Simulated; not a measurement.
Geometry relaxation, with input and output: KCl

KCl (Pm-3m, 2 atoms in the cell), computed with DFT PBEsol, scalar-relativistic, plane waves, PAW, no spin polarisation.

The structure was made by swapping elements on the sites of another compound; it need not be a known phase. It belongs to a series of runs on one base structure; here: Rb -> K on all its sites, cell and atoms relaxed. Figures and captions count atoms from 1; the log counts them from 0 in places.

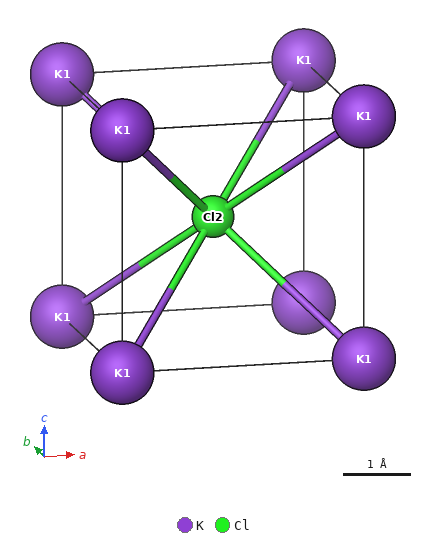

The structure as given in the input (ball-and-stick view of the cell of the calculation, seen slightly off an axis; atoms are numbered from 1 in the order of the input).

Summary:

| quantity | value |
| --- | --- |
| outcome | converged |
| space group (tolerance 0.01 Å) | Pm-3m (221) |
| electrons treated | 16 |
| free energy | −2580.6329 eV |
| Fermi energy | 5.161 eV |
| gap on the k-point mesh | 4.94 eV |
| pressure | −0.07 GPa |
| final volume | 52.41 Å³ |
| largest force (length of the vector) at the end | under 0.001 eV/Å |
| final cell | a = 3.742 Å, b = 3.742 Å, c = 3.742 Å, α = 90.00°, β = 90.00°, γ = 90.00° |
| hardware | 1 thread of Intel Xeon (Sapphire Rapids), 64 GiB of memory available, shared host |
| wall time | 1.8 s |
| peak memory | 0.34 GiB |

Input:
```yaml
crystal:
  lattice:
    - [3.7421794061, 0.0, 0.0]
    - [0.0, 3.7421794061, 0.0]
    - [0.0, 0.0, 3.7421794061]
  atoms:
    - { symbol: K, position: [0.0, 0.0, 0.0] }
    - { symbol: Cl, position: [0.5, 0.5, 0.5] }
basis:
  ecutwfc: 420
kpoints:
  mp_grid: { grid: [6, 6, 6] }
hamiltonian:
  xc: pbesol
scf:
  occupations: { method: gaussian, width: 0.02 }
output:
  forces: true
  stress: true
  eigenvalues: true
  write_density: true
  write_potential: true
  elf: true
  volumetric_format: npy
relax:
  adjacent_minimum: "off"
  f_tol: 0.01
  max_steps: 60
  cell: { stress_tol: 0.1 }
```

Command:
```bash
dft run input.yaml --threads 1 --pin off --max-ram 2560MiB --backend cpu --events-out ev --progress --plain --runs-dir out
```

Output:
```
Engine: dft, x86_64-unknown-linux-gnu
Pseudopotentials: kind: paw
Pseudopotential: K, paw, valence charge 9, recommended cutoff 420 eV (normal), K.paw
Pseudopotential: Cl, paw, valence charge 7, recommended cutoff 420 eV (normal), Cl.paw
Functional definition: PBEsol
  exchange = pbesol_x
  correlation = pbesol_c
Crystal: 2 atoms, lattice volume = 52.405 Å³
Basis set: ecut = 420 eV, 1021 PW (Γ), exchange–correlation on 54×54×54 points (8 copies of the dense FFT grid, shifted against one another)
Bands: 12, of which v1, the nominal top of the filled ones, is band 8 counted from 1 (7 counted from 0)
Symmetry: 48 space group operations
Space group: Pm-3m (ITA 221), of the structure as read, at distance tolerance 3.7e-5 Å
k-points: 20 of 216
Non-local potential: K, projectors of the file, l = 0: 3, l = 1: 2, l = 2: 2
Non-local potential: Cl, projectors of the file, l = 0: 2, l = 1: 2, l = 2: 2
PAW form: soft (Blöchl's): semilocal exchange-correlation on the pseudo side does not see the compensation charge
PAW frozen core: K, regenerated for the run's functional, and the local potential with it (the file was generated under x = pbe(κ = 0.804, μ = 0.2195149727645171), c = pbe(β = 0.06672455060314922))
PAW frozen core: Cl, regenerated for the run's functional, and the local potential with it (the file was generated under x = pbe(κ = 0.804, μ = 0.2195149727645171), c = pbe(β = 0.06672455060314922))
PAW one-centre angular grid: K, 110 points (default); XC on 64 Gauss nodes
PAW one-centre angular grid: Cl, 110 points (default); XC on 64 Gauss nodes
Initial density: superposition of atomic densities (neutral atoms: chi_scale 0, normalization atom), corrected by the library's trained network
Initial wavefunctions: pseudopotential atomic-orbital guess
Functional: x = pbesol(κ = 0.804, μ = 0.12345679012345678), c = pbesol(β = 0.046)
SCF iter   1: F=—  HF=-2580.637231 eV  |F-HF|=—  |Δ(HF+E_count)|=         —  Δρ=4.03e-3  dr2=1.22e-2  ethr=1.77e-3  ⟨swp⟩=6.5  Hψ=1568  notcnv=0
preconditioner: auto → none  [insulator: Δε(μ)=4.860 eV  Ē_g=15.232 eV  σ=0.020 eV  W_gap=1.00  n_scr=6 (ndim 8)  ℏωp=19.2 eV  f_vac=0.003  D(μ)=0.00/eV (n_scr^D=0)  ε∞_Penn≈2.6]
SCF iter   2: F=—  HF=-2580.632954 eV  |F-HF|=—  |Δ(HF+E_count)|=   4.28e-3  Δρ=1.20e-3  dr2=3.90e-4  ethr=7.61e-5  ⟨swp⟩=2.1  Hψ=572  notcnv=0
SCF iter   3: F=—  HF=-2580.632895 eV  |F-HF|=—  |Δ(HF+E_count)|=   5.82e-5  Δρ=5.08e-4  dr2=6.95e-5  ethr=2.44e-6  ⟨swp⟩=2.2  Hψ=405  notcnv=0
SCF iter   4: F=—  HF=-2580.632914 eV  |F-HF|=—  |Δ(HF+E_count)|=   1.82e-5  Δρ=7.08e-5  dr2=1.29e-6  ethr=4.35e-7  ⟨swp⟩=2.0  Hψ=380  notcnv=0
iter 5 did not close the SCF: its close was put off for the readings that it lacked (scf_convergence_deferred on its scf_iter line)
SCF iter   5: F=-2580.632914 eV  HF=-2580.632914 eV  |F-HF|=2.41e-8  |Δ(HF+E_count)|=   5.76e-7  Δρ=7.30e-6  dr2=1.04e-8  ethr=8.08e-9  ⟨swp⟩=2.8  Hψ=424  notcnv=0
SCF iter   6: F=-2580.632914 eV  HF=-2580.632914 eV  |F-HF|=1.05e-11  |Δ(HF+E_count)|=   2.74e-8  Δρ=6.33e-7  dr2=6.14e-11  ethr=6.49e-11  ⟨swp⟩=5.0  Hψ=1238  notcnv=0
SCF 1 converged in 6 iterations: F = -2580.632914 eV  dr2 = 6.14e-11
  greatest PAW one-centre occupation: 0.986 electrons in one spin orbital (limit 2), on the K atom at site 0 (counted from 0), in its partial waves of l = 0
relax step   1: F+E_penalty+E_count = -2580.63291420 eV  Δ(F+E_penalty+E_count) = +0.000e0 eV  max|allowed force component| = 2.054e-30 eV/Å  Δτ_max = 0.0000 Å  P = -0.074 GPa  Ω = 52.405 Å³  (6 SCF iters, accepted)
Initial density: handed on by an earlier stage of this run
Initial wavefunctions: pseudopotential atomic-orbital guess (no wavefunctions were taken with the density)
iter 1 solved again at ethr=3.77e-7 eV; its pass at ethr=3.10e-3 eV (dr2=6.03e-5 eV) is discarded
SCF iter   1: F=—  HF=-2580.632900 eV  |F-HF|=—  |Δ(HF+E_count)|=         —  Δρ=1.04e-6  dr2=1.96e-10  ethr=3.77e-7  ⟨swp⟩=2.9  Hψ=2146  notcnv=0
eigensolver tolerance schedule: the retry pair's looser diagonalisation over-reported the residual by 307135.31 of it (diagonalisation noise at an unbounded share of the residual, at the tolerance the schedule requests for it); recorded, not acted on — ethr = c·dr2/N_el stays at c = 1.0e-1
preconditioner: auto → none  [insulator: Δε(μ)=4.943 eV  Ē_g=15.279 eV  σ=0.020 eV  W_gap=1.00  n_scr=6 (ndim 8)  ℏωp=19.2 eV  f_vac=0.000  D(μ)=0.00/eV (n_scr^D=0)  ε∞_Penn≈2.6]
SCF iter   2: F=—  HF=-2580.632914 eV  |F-HF|=—  |Δ(HF+E_count)|=   1.37e-5  Δρ=8.29e-7  dr2=1.89e-10  ethr=1.23e-12  ⟨swp⟩=4.0  Hψ=613  notcnv=0
SCF iter   3: F=-2580.632914 eV  HF=-2580.632914 eV  |F-HF|=3.46e-11  |Δ(HF+E_count)|=  5.37e-11  Δρ=4.92e-7  dr2=5.81e-11  ethr=1.00e-12  ⟨swp⟩=4.2  Hψ=1045  notcnv=0
SCF 2 converged in 3 iterations: F = -2580.632914 eV  dr2 = 5.81e-11
relax step   2: F+E_penalty+E_count = -2580.63291420 eV  Δ(F+E_penalty+E_count) = +5.912e-12 eV  max|allowed force component| = 7.560e-31 eV/Å  Δτ_max = 0.0000 Å  P = -0.074 GPa  Ω = 52.405 Å³  stress off target by 7.35e-2 GPa  SCF on the basis re-selected at this cell (its energy is not comparable with the rows above)  (3 SCF iters)
```

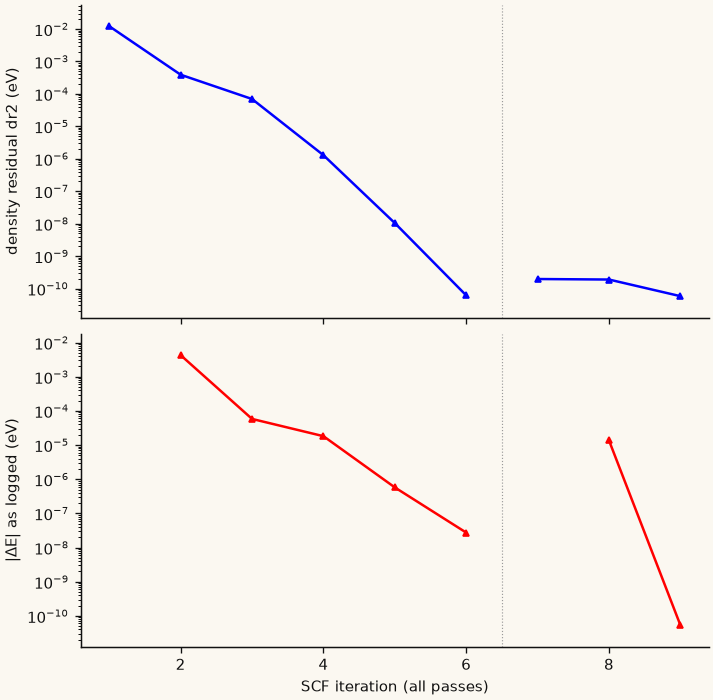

Convergence of the self-consistent field: density residual dr2 and size of the energy change against the SCF iteration. The dotted lines part the SCF passes of the relaxation: geometry steps, rejected trials and re-solves on a re-selected basis. The passes take 6 and 3 iterations.

```
basis re-selected at this cell: Δ(F+E_penalty+E_count) = +5.912e-12 eV, ΔP = -0.000 GPa vs the last step (what re-selecting the basis moved, of the pressure what is left beyond the Pulay correction that the steps carried, after the strain that the cell walked since its last selection, with what the two solves' SCF thresholds leave and, on support functions, any second-order correction that the steps lacked; it is no measure of the basis error at this ecutwfc). This SCF's stress stands 7.35e-2 GPa from its target on what of the cell is left free (relax.cell.stress_tol is 1.00e-1 GPa) and its largest allowed force component is 7.56e-31 eV/Å (relax.f_tol is 1.00e-2 eV/Å): within both
SCF converged after 3 iterations
Free energy (F): -2580.632914 eV
Harris-Foulkes:  -2580.632914 eV  (|F-HF|=3.46e-11)
Internal energy: -2580.632914 eV  (E = F + TS)
E sigma→0 (E₀):  -2580.632914 eV
Fermi energy:    5.161096 eV
--- Per-component energies (eV) ---
  E_band       = -110.615905
  E_kinetic    = 415.408552
  E_local      = -725.866810  (includes V_loc(G=0)·N_el)
  E_nonlocal   = 42.407389
  E_hartree    = 235.051172
  E_xc         = -240.166164
  E_vxc        = -286.001693  (∫ρ·V_xc dr)
  E_paw        = -1403.596468  (= ΣΔE_a)
  E_vpaw       = -26.665924  (= ΣTr[D̂ρ^β])
  E_aug_tail   = 0.000091  (compensation charges beyond the density's cutoff)
  E_ewald      = -904.056993
  E_core_change = 0.186317  (= ΣΔE_core)
  E_smearing   = -0.000000  (= −TS)
  E_closure    = -0.000000  (closes the sum)
  Σ components = -2580.632914   (vs F -2580.632914, Δ=0.00e0)
--- Forces (eV/Å), atoms counted from 1 ---
  atom   1  K      0.00000000    -0.00000000    -0.00000000
  atom   2  Cl     0.00000000    -0.00000000    -0.00000000
  max |Σ_I F_I| component: 2.76e-30 eV/Å
--- Stress (GPa, compression-positive) ---
       -0.073524      -0.000000       0.000000
       -0.000000      -0.073524       0.000000
        0.000000       0.000000      -0.073524
  P = ⅓ Tr σ = -0.0735 GPa (-0.735 kbar)
--- Band table (eV; the first three rows and the last of 20) ---
  k-point 0: bands = ["-25.0720", "-10.0125", "-8.5091", "-8.5091", "-8.5091", "2.4674", "2.4674", "2.4674", "7.6327", "9.0394", "9.0394", "13.4242"]
  k-point 1: bands = ["-25.0651", "-10.0571", "-8.4986", "-8.4986", "-8.4770", "1.9106", "2.4604", "2.4604", "8.2881", "9.2816", "9.6647", "13.3294"]
  k-point 2: bands = ["-25.0514", "-10.1513", "-8.4775", "-8.4775", "-8.3997", "1.0392", "2.4448", "2.4448", "9.6090", "9.9513", "10.8795", "13.2735"]
  k-point 19: bands = ["-24.9956", "-9.5143", "-8.7252", "-8.7252", "-8.7252", "1.1553", "1.1553", "1.1553", "11.5312", "11.5312", "11.5312", "12.8211"]
--- Relaxed structure (1 steps of the walk, 1 accepted, 1 SCFs on fresh bases) ---
  F+E_penalty+E_count = -2580.63291420 eV   max|allowed force component| = 7.560e-31 eV/Å   (the final SCF, on the basis selected at the relaxed cell)
  cell:  # Å, volume = 52.4051 Å³
    - [3.7421794061, 0.0, 0.0]
    - [0.0, 3.7421794061, 0.0]
    - [0.0, 0.0, 3.7421794061]
  atoms:
    - { symbol: K, position: [0.0, 0.0, 0.0] }
    - { symbol: Cl, position: [0.5, 0.5, 0.5] }
```

Trajectory as extended XYZ (Å, eV, eV/Å), 2 frames, from step=1 to step=2:
```
2
Lattice="3.7422 0.0000 0.0000 0.0000 3.7422 0.0000 0.0000 0.0000 3.7422" Properties=species:S:1:pos:R:3:forces:R:3 step=1 energy=-2580.63291 pressure_GPa=-0.07
K     0.0000    0.0000    0.0000    0.0000   0.0000   0.0000
Cl    1.8711    1.8711    1.8711    0.0000   0.0000   0.0000
2
Lattice="3.7422 0.0000 0.0000 0.0000 3.7422 0.0000 0.0000 0.0000 3.7422" Properties=species:S:1:pos:R:3:forces:R:3 step=2 energy=-2580.63291 pressure_GPa=-0.07
K     0.0000    0.0000    0.0000    0.0000   0.0000   0.0000
Cl    1.8711    1.8711    1.8711    0.0000   0.0000   0.0000
```

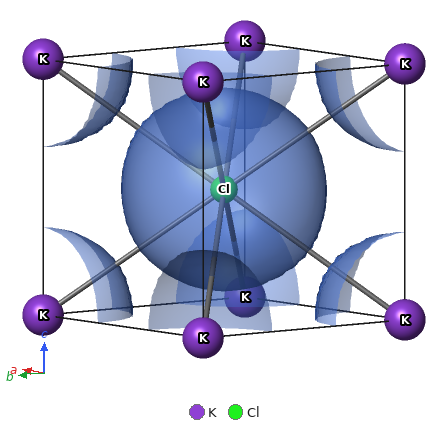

Isosurface of the valence charge density (pseudo) at 0.1 e/Å³ (blue), seen at an oblique angle. Sticks mark near contacts. The outline is the cell set on symmetry axes. At this value the density breaks into separate islands; it holds about 90 % of the electrons treated as valence (semicore included). It is pinched off along the K–Cl (3.24 Å) contacts. On the grid the lowest density along these lines, outside the cores, is 0.07 e/Å³ (K–Cl, 3.24 Å). The fields are those of the smooth PAW valence density.

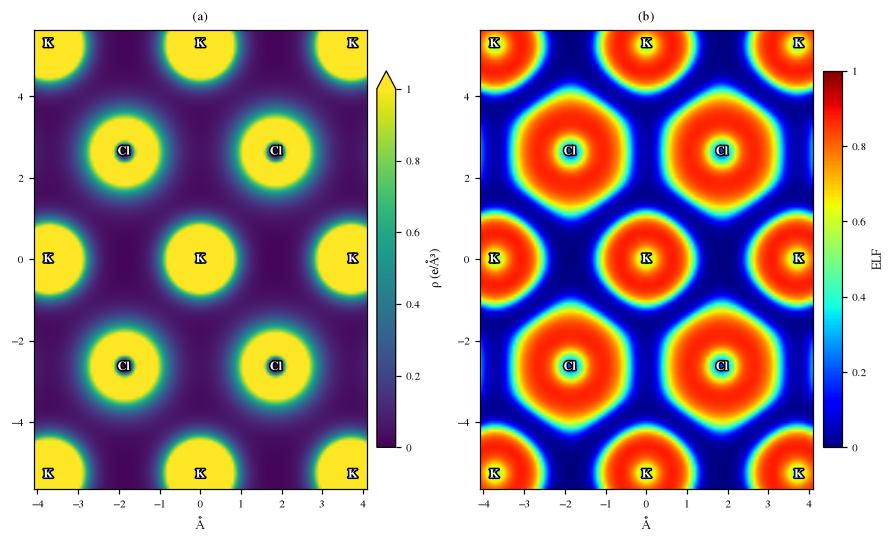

(a) valence pseudo-density; (b) ELF on the (101̄) plane of the conventional cell. The section cuts through K and Cl sites. Away from the nuclei the density in this plane falls to 0.02 e/Å³ at its lowest. The strong features right at K lie inside the PAW spheres (semicore, d or f shells) and say nothing about bonding.
